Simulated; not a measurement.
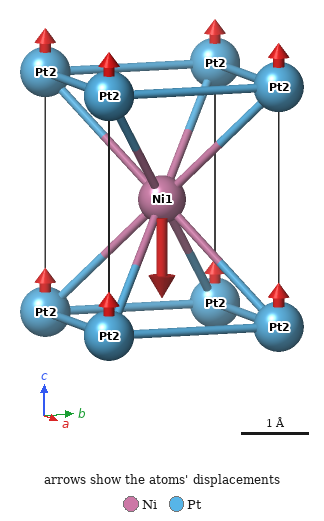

Lattice vibrations of solid NiPt, space group P4/mmm (No. 123), at the zone centre. The optical levels lie at 171 (×2), 231 cm⁻¹. One mode is drawn. The red arrows are the displacements of the atoms (eigenvector over the root of the mass), of arbitrary overall length and sign. The picture is a ball-and-stick view of the cell of the calculation, seen slightly off an axis.

These are results of DFT PBE, scalar-relativistic, plane waves, PAW, not measurements. (plane-wave cutoff 420 eV; k-point mesh 16 × 16 × 12; occupations gaussian; smearing width 0.2 eV; collinear spin)

The frequencies depend somewhat on the k-mesh and the smearing.

Question: To which level does it belong?

Answer: The level at 231 cm⁻¹. This is the A₂u mode, the highest optical level, infrared-active by symmetry. The Ni sublattice moves against the Pt sublattice, along c; the kinetic energy is shared as Ni 77 %, Pt 23 %. The crystal is a metal, so free carriers screen the infrared response.

Cost: the PBE phonon run behind this took 8.1 min of wall time on one thread (processor not recorded). The program was a development build.
